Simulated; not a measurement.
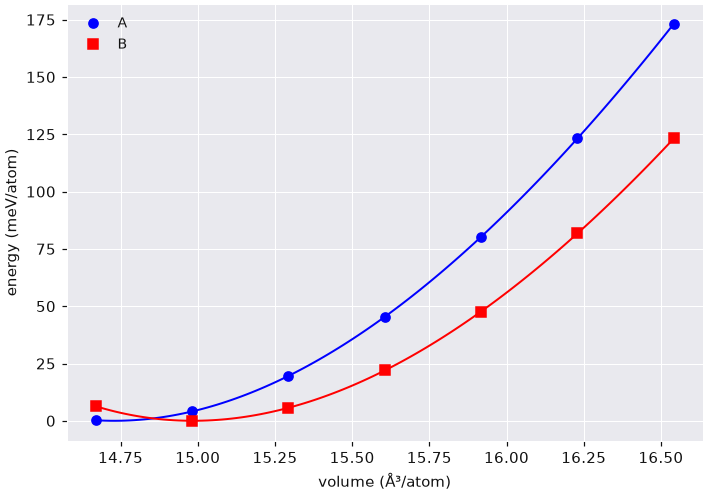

The figure compares two calculations of the energy against volume, each curve from its own zero. The first is for MoPt, space group P-6m2 (No. 187).

The cell holds 2 atoms.

Calculation: all-electron LAPW DFT, no spin polarisation; energies at scaled volumes of the given cell, shape and fractions fixed, counted from the fit's minimum, third-order Birch-Murnaghan fit. Level: PBEsol.

- k mesh: 11×11×6
- occupations: Fermi–Dirac
- smearing width: 0.05 eV
- potentials: all electron LAPW, scalar relativistic
- program settings: basis error eV/atom 0.001

In the second, the level changes from PBEsol to LDA.

**Which of A and B is the second calculation, and what did the change do?**

A. The equilibrium volume falls from 14.98 to 14.73 Å³/atom (−1.7 %) and the bulk modulus rises from 296 to 312 GPa (+5.4 %).

For both, limits of the calculation: spin-orbit coupling left out, heavy elements; shape and atomic fractions are frozen while scaling, which makes layered, chain and framework solids too stiff.

V0 and the bulk modulus come from third-order Birch–Murnaghan fits.

Wall times with 2 atoms in the input: PBEsol equation of state, 11 min; LDA equation of state, 13 min. They ran on one thread of Intel Xeon at 2.5 GHz (Skylake/Cascade Lake). Each time covers all that its run computed. The hosts were shared with other jobs. The program was a development build.
